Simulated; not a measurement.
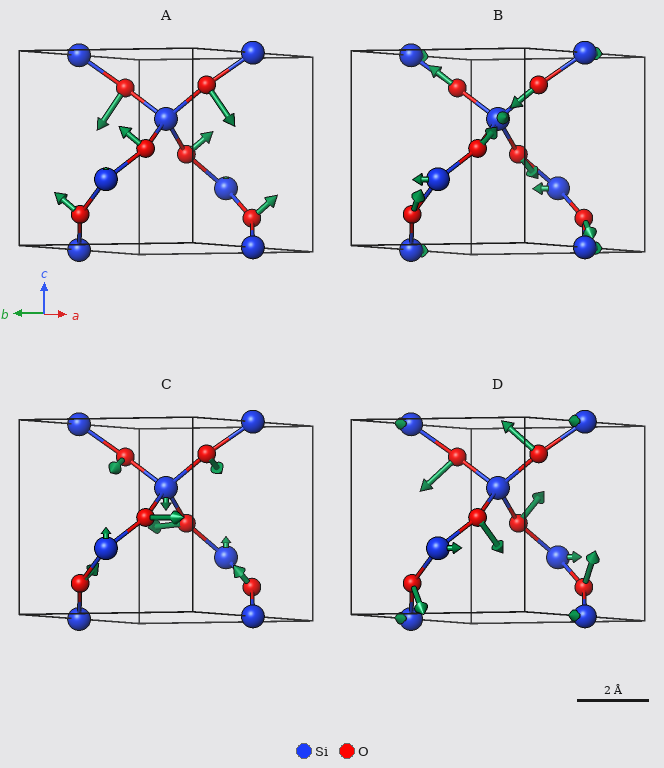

Four optical modes of crystalline SiO2 at the zone centre, in no order (one member of each degenerate set). The green arrows are the displacements of the atoms (eigenvector over the root of the mass), of arbitrary overall length and sign. A ball-and-stick model of the cell of the calculation, seen from a free direction.

The calculation used an electronic-structure code, DFT LDA, scalar-relativistic, plane waves, PAW. Settings: plane-wave cutoff 420 eV; k-point mesh 6 × 6 × 4; occupations gaussian; smearing width 0.05 eV; no spin polarisation.

Frequencies are those without the non-analytic (LO–TO) term.

Rank the modes by frequency, softest first.

D (73i cm⁻¹), C (233 cm⁻¹), A (380 cm⁻¹), B (1127 cm⁻¹). D, B₁: Atoms of one kind move against one another, with no net shift of any sublattice; the O–Si bond lengths don't change to first order, so for these it is a bending, tilting or sliding motion; the kinetic energy is shared as O 90 %, Si 10 %. C, E₂: Atoms of one kind move against one another, with no net shift of any sublattice; it mainly bends the O–Si bonds; the kinetic energy is shared as O 92 %, Si 8 %. A, E₂: Atoms of one kind move against one another, with no net shift of any sublattice; it mainly bends the O–Si bonds. B, B₁: Atoms of one kind move against one another, with no net shift of any sublattice; of the bonds it mainly stretches O–Si, some lengthening while others shorten; the kinetic energy is shared as O 78 %, Si 22 %.

Run time: a run of the LDA phonon calculation behind this took 3.7 min of wall time on 2 threads of AMD EPYC (Zen 3), with a peak memory of 0.54 GiB. Command: `dft run input.yaml --threads 2 --pin off --max-ram 5120MiB --backend cpu --events-out ev --progress --plain --runs-dir out`. The host was shared, so the time is rough. The program was a development build.
